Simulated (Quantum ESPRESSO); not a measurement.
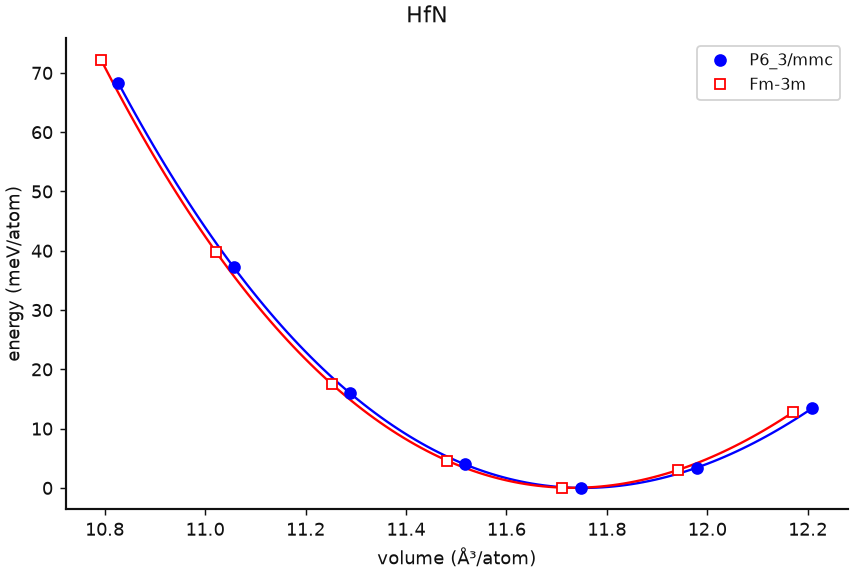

The picture above shows the energy against volume, with one curve for each structure, for HfN. Each energy curve has its own zero, so the curves don't rank the structures.

Calculation (Quantum ESPRESSO 7.5): plane-wave DFT, no spin polarisation; energies at scaled volumes of the given cell, shape and fractions fixed, counted from the fit's minimum, third-order Birch-Murnaghan fit. Level: PBE.

```csv
setting,value
occupations,Fermi–Dirac
smearing width,0.05 eV
potentials,SSSP 1.3 efficiency PBE
wave cutoff,816.3 eV
density cutoff,6531 eV
```

Settings that differ: P6_3/mmc: k mesh 10×10×5; Fm-3m: k mesh 10×10×10.

**Order the curves by fitted bulk modulus, smallest first.**

P6_3/mmc 260.2, Fm-3m 265.7 GPa.

Keep in mind: the atomic fractions, and in a volume scan the shape, are frozen while scaling, which makes layered, chain and framework solids too stiff.

Time and hardware: of two timed runs behind this (PBE equation of state; inputs of 2 to 4 atoms), the shorter took 1.9 min of wall time and the longer 5.8 min, on one thread of Arm Neoverse V1 or Arm Neoverse V2. The hosts were shared, so the times are rough.
